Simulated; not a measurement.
A periodic structure is given below.

```
CELL_PARAMETERS angstrom
6.19100 0.00000 0.00000
0.00000 6.19100 0.00000
0.00000 0.00000 6.19100
ATOMIC_POSITIONS crystal
Eu 0.00000 0.00000 0.00000
Se 0.50000 0.00000 0.00000
Eu 0.00000 0.50000 0.50000
Se 0.50000 0.50000 0.50000
Eu 0.50000 0.00000 0.50000
Se 0.00000 0.00000 0.50000
Eu 0.50000 0.50000 0.00000
Se 0.00000 0.50000 0.00000
```

Interpret the file: composition, symmetry and coordination.

The solid is EuSe. It is face-centred cubic, space group Fm-3m (No. 225). The structure type is rock salt (NaCl type). One cell contains 4 Eu, 4 Se, 8 atoms in all. Each Eu atom is coordinated by six Se in an octahedral arrangement at 3.10 Å. About every Se there are six Eu in an octahedral arrangement at 3.10 Å. The bonds build a three-dimensional framework.

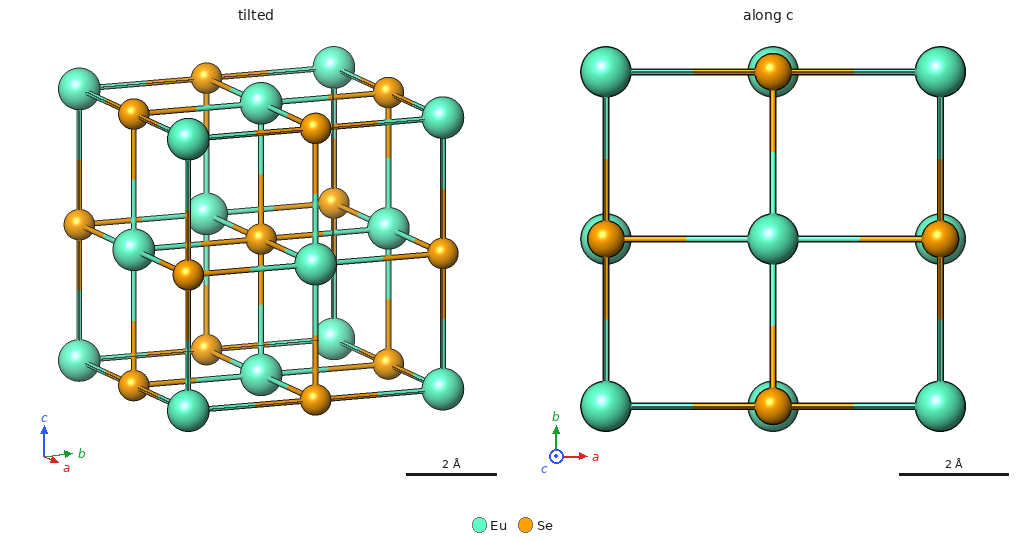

This ball-and-stick model is shown slightly off an axis and along the c axis. The parallelepiped is the conventional unit cell.

It goes back to a structure as deposited in the Crystallography Open Database. Earlier steps of the study may have refined or changed the cell and positions. A calculation with the program used it as input.

The run behind this (2 atoms in its input) took 12 s of wall time on 4 threads of Intel Xeon 6975P-C (Granite Rapids), with a peak memory of 0.82 GiB. Launch command: `dft run input.yaml --threads 4 --pin off --max-ram 8192MiB --backend cpu --events-out ev --progress --plain --runs-dir out`. The host was shared, so the time is rough. The program was a development build.
